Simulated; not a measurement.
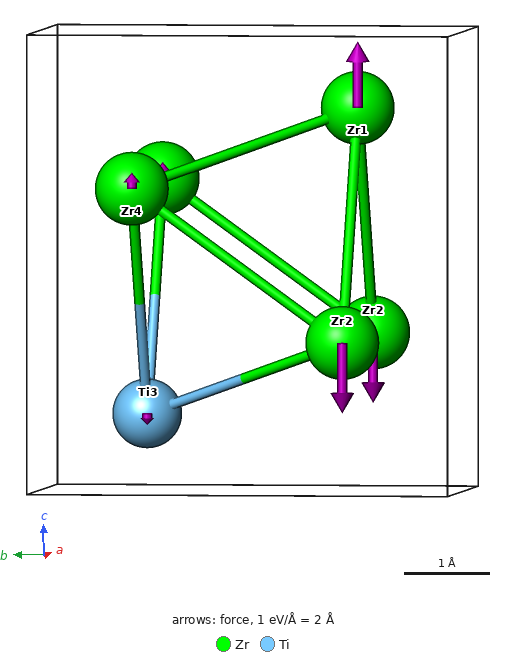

Starting geometry of a crystal of Zr3Ti (set up in Pmm2) with the computed forces as purple arrows. Style: ball-and-stick. Shown: the cell of the calculation, from a free direction.

Case: 3 of 4 Ti sites taken by Zr, cell and atoms relaxed.

The calculation used an electronic-structure code, DFT PBE, scalar-relativistic, plane waves, PAW.

The input:
```yaml
crystal:
  lattice:
    - [1.5795074881, 2.7357872203, 0.0]
    - [0.0, 0.0, 5.0410179328]
    - [4.7385224643, -2.7357872204, 0.0]
  atoms:
    - { symbol: Zr, position: [0.5, 0.25, 0.8333333333] }
    - { symbol: Zr, position: [0.0, 0.25, 0.3333333333] }
    - { symbol: Ti, position: [0.5, 0.75, 0.1666666667] }
    - { symbol: Zr, position: [0.0, 0.75, 0.6666666667] }
basis:
  ecutwfc: 420
kpoints:
  mp_grid: { grid: [14, 8, 8] }
hamiltonian:
  xc: pbe
scf:
  occupations: { method: gaussian, width: 0.1 }
output:
  forces: true
  stress: true
  eigenvalues: true
relax:
  adjacent_minimum: "off"
  f_tol: 0.015
  max_steps: 60
  cell: { stress_tol: 0.15 }
```

Launched with:
```bash
dft run input.yaml --threads 1 --pin off --max-ram 2560MiB --backend cpu --events-out ev --progress --plain --runs-dir out
```

**What follows when this structure is relaxed?**

It isn't relaxed: the largest force vector, on Zr2, is 0.42 eV/Å. The atoms end up moving mostly along the starting forces (cosine between the two patterns 0.98). The energy falls by 4.2 meV per atom in 2 accepted moves (4 points after the start). Largest force component: 0.36 eV/Å at the start, 0.0074 eV/Å at the end. Pressure: 0.77 GPa at the start and 0.01 GPa at the end. The line search rejected the trial step at point 1 of the run, counted from 0. The SCF was repeated once at an unchanged geometry on a basis and grid sized afresh for the cell, which shifted the energy by less than 0.05 meV per atom at most. Zr2 moves most relative to the cell: 0.042 Å along −c. Largest moves by element: Zr 0.042 Å, Ti 0.003 Å. Cell: a 3.159 → 3.175 Å (+0.5 %), b 5.041 → 5.046 Å (+0.1 %), c 5.472 → 5.478 Å (+0.1 %). Volume +0.7 %. Near-neighbour distances that change, for instance: Zr1–Zr2 3.159 → 3.227 Å, Zr1–Zr2 (another image) 3.159 → 3.105 Å, Zr2–Zr4 3.111 → 3.148 Å, Ti3–Zr4 3.159 → 3.182 Å. The space group stays Pmm2 (No. 25).

Cost: the PBE cell relaxation behind this (4 atoms in its input) took 3.3 min of wall time on one thread of Intel Xeon Platinum 8375C (Ice Lake), with a peak memory of 0.74 GiB. The host was shared, and the program was a development build.
